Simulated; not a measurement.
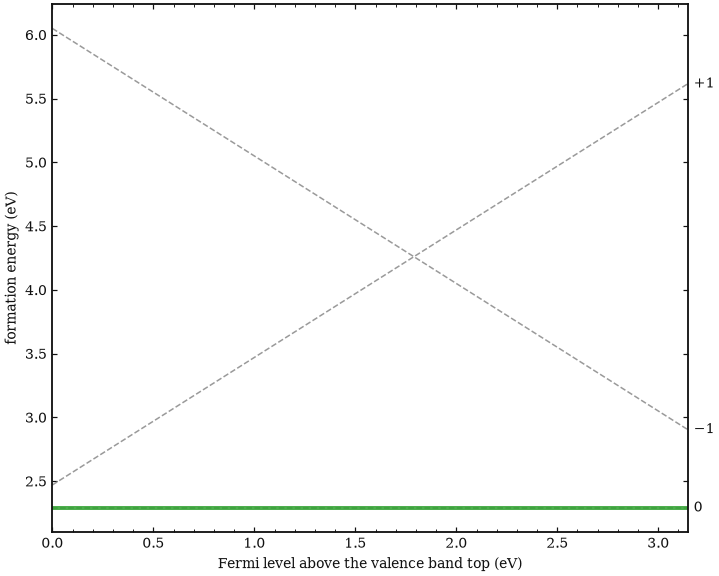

Caption: Formation energy of each charge state against the Fermi level for substitution (removed S, added Te) in BeS. The thick line follows the lowest charge state; the axis spans the host's computed gap.

Of the charges run, 0 is the lowest at every Fermi level in the gap, so no transition level between them lies inside it. Of the charges run, the lowest is 0 at the valence band top, 0 at mid-gap and 0 at the conduction band bottom, 3.15 eV higher. With the Fermi level at mid-gap the formation energy is 2.3 eV against the elements' standard states.

Calculation: charge states of a point defect in a periodic supercell, each relaxed, energies over the elements' standard states with the Fermi level at the host's valence band top, point-charge and potential alignment terms added, no band filling term, levels over that top; plane waves with PAW datasets; energies extrapolated to zero smearing. Level: PBE, allowed.

- host atoms in supercell: 32
- wave cutoff: 420 eV
- k mesh: 2×2×2
- occupations: Gaussian
- smearing width: 0.01 eV
- k shift: (0.5, 0.5, 0.5) (mesh steps)
- start displacement: 0 Å
- defect kind: substitution
- removed element: S
- added element: Te
- defect place: (0.75, 0.75, 0.75) (fraction of the host cell vector)
- host gap: 3.145 eV
- static dielectric xx yy zz: (7.28, 7.28, 7.28)

Cell as given: a = 3.448 Å, b = 3.448 Å, c = 3.448 Å, α = 60.00°, β = 60.00°, γ = 60.00°; 2 atoms.

Keep in mind: charged cell in a neutralising background; coarse k mesh; fractional moment from partly filled bands; narrow smearing for a metal; potential alignment in doubt; small supercell; symmetry that the supercell leaves at the site kept.

Wall time of the runs with 32 atoms in the input: PBE single point, 4.5 s on 4 threads of Arm Neoverse V1; PBE relaxation (3 runs), 20 to 36 s each on 4 threads (processor not recorded). Launch command: `dft run input.yaml --threads 4 --pin off --max-ram 6144MiB --backend cpu --events-out ev --progress --plain --runs-dir out`. Each time covers all that its run computed. Some machines were shared, so the times are rough. The program was a development build.
